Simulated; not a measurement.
System: TiRh.

Input

```
crystal:
  lattice:
    - [3.07146271467, 0.0, 0.0]
    - [0.0, 3.07146271467, 0.0]
    - [0.0, 0.0, 3.07146271467]
  atoms:
    - { symbol: Ti, position: [0.5, 0.5, 0.5] }
    - { symbol: Rh, position: [0.0, 0.0, 0.0] }
kpoints:
  mp_grid: { grid: [16, 16, 16] }
scf:
  occupations: { method: fermi_dirac, width: 0.08 }
hamiltonian:
  xc: pbesol
  pseudopotentials: { kind: paw }
relax:
  f_tol: 0.002
  max_steps: 80
  cell: { p_target: 15 }
output:
  forces: true
  stress: true
  write_density: true
  write_potential: true
  elf: true
  volumetric_format: npy
```

Command:

```sh
dft run input.yaml --threads 1 --pin off --max-ram 3072MiB --backend cpu --events-out ev --progress --plain --runs-dir out
```

Below, planes, directions and counts refer to the conventional cell (a = 3.01 Å, b = 3.01 Å, c = 3.01 Å, α = 90.00°, β = 90.00°, γ = 90.00°).

The fields are those of the run's last geometry, not of the input's.

Space group Pm-3m; a structure from a database of computed crystals, not necessarily the ambient phase; computed pressure about 15 GPa in this cell; computed without spin polarisation.

The calculation used DFT, PBEsol, PAW with the program's default frozen-core files, scalar-relativistic; relaxation of cell and atoms.

### What can the converged valence pseudo-density and electron localisation function tell about the bonding?

Ti–Rh (2.60 Å): ρ is about 0.35 e/Å³ halfway; the ELF is about 0.25 at the midpoint; no localised pair shows between them.

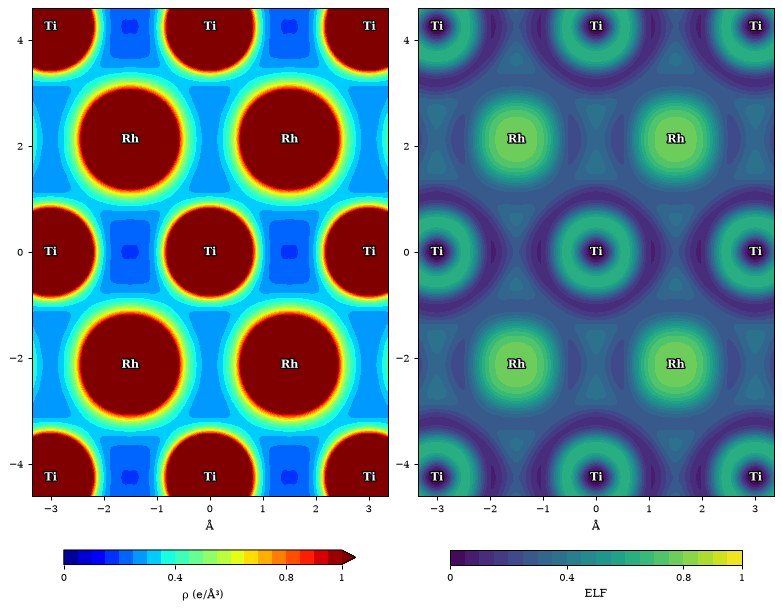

Computed valence pseudo-density and electron localisation function on the (011) plane of the conventional cell, in this order. 

The density is the valence pseudo-density of a PAW calculation; it isn't the true density close to the nuclei.

The PBEsol relaxation behind this (2 atoms in its input) took 26 s on one thread of Arm Neoverse V2, with a peak memory of 0.39 GiB. The host was shared, so the time is rough. The program was a development build.
